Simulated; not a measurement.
GdOF

Input file:

```
crystal:
  lattice:
    - [1.9303705887, 1.114499979, 6.41973403]
    - [-1.9303705887, 1.114499979, 6.41973403]
    - [0.0, -2.228999958, 6.41973403]
  atoms:
    - { symbol: Gd, position: [0.75846587, 0.75846587, 0.75846587], spin: 7.0 }
    - { symbol: Gd, position: [0.24153413, 0.24153413, 0.24153413], spin: 7.0 }
    - { symbol: F, position: [0.63004943, 0.63004943, 0.63004943] }
    - { symbol: F, position: [0.36995057, 0.36995057, 0.36995057] }
    - { symbol: O, position: [0.87816754, 0.87816754, 0.87816754] }
    - { symbol: O, position: [0.12183246, 0.12183246, 0.12183246] }
hamiltonian:
  xc: pbe
  pseudopotentials: { kind: paw }
magnetization:
  spin_polarized: true
kpoints:
  mp_grid: { grid: [8, 8, 8] }
scf:
  occupations: { method: fermi_dirac, width: 0.05 }
output:
  forces: true
  stress: true
  eigenvalues: true
  write_density: true
  write_potential: true
  elf: true
  volumetric_format: npy
```

Run with:

```sh
dft run input.yaml --threads 2 --pin off --max-ram 5120MiB --backend cpu --events-out ev --progress --plain --runs-dir out
```

Below, planes, directions and counts refer to the conventional cell (a = 3.86 Å, b = 3.86 Å, c = 19.26 Å, α = 90.00°, β = 90.00°, γ = 120.00°).

Space group R-3m; a structure from a database of computed crystals, not necessarily the ambient phase; computed pressure about 3 GPa in this cell; spin-polarised.

Level of theory: Kohn-Sham DFT of a periodic cell, PBE, built-in PAW.

What will maps of the valence pseudo-density, electron localisation function and spin density show?

Gd–O (2.31 Å): ρ is about 0.49 e/Å³ halfway; the ELF peaks at about 0.85 in the valence shell of O, 0.6 Å from its nucleus, and drops to about 0.15 between the two atoms: no shared electron pair shows on this line.
Gd–F (2.47 Å): the density is about 0.29 e/Å³ at the midpoint; the ELF is about 0.10 at the midpoint; no shared electron pair shows on this line.
The spin density sits on Gd: +6.8 μB (×6) in one cell of 18 atoms: parallel moments (a ferromagnetic arrangement) in this solution. The cell of the calculation (6 atoms) carries 14.0 μB of net spin moment.

Metal or insulator at this level of theory?

It is gapped, with a Kohn–Sham gap of 3.4 eV on the k-point mesh (the band edges may lie off the mesh, which would make the gap smaller).

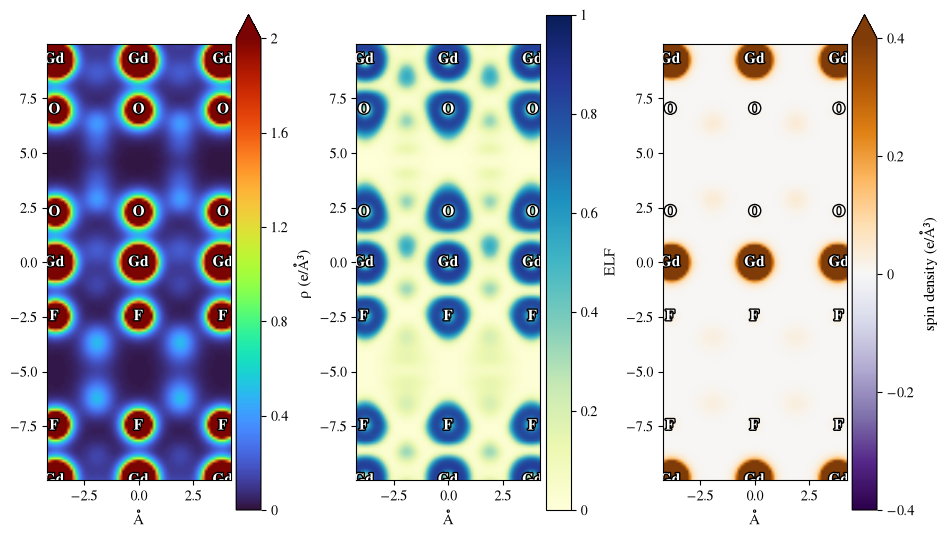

Computed valence pseudo-density, electron localisation function and spin density on the (100) plane of the conventional cell, in this order. 

The PBE single point behind this (6 atoms in its input) took 29 s (wall time) on 2 threads of AMD EPYC 7B13 (Zen 3), with a peak memory of 0.71 GiB. The host was shared with other jobs. The program was a development build.
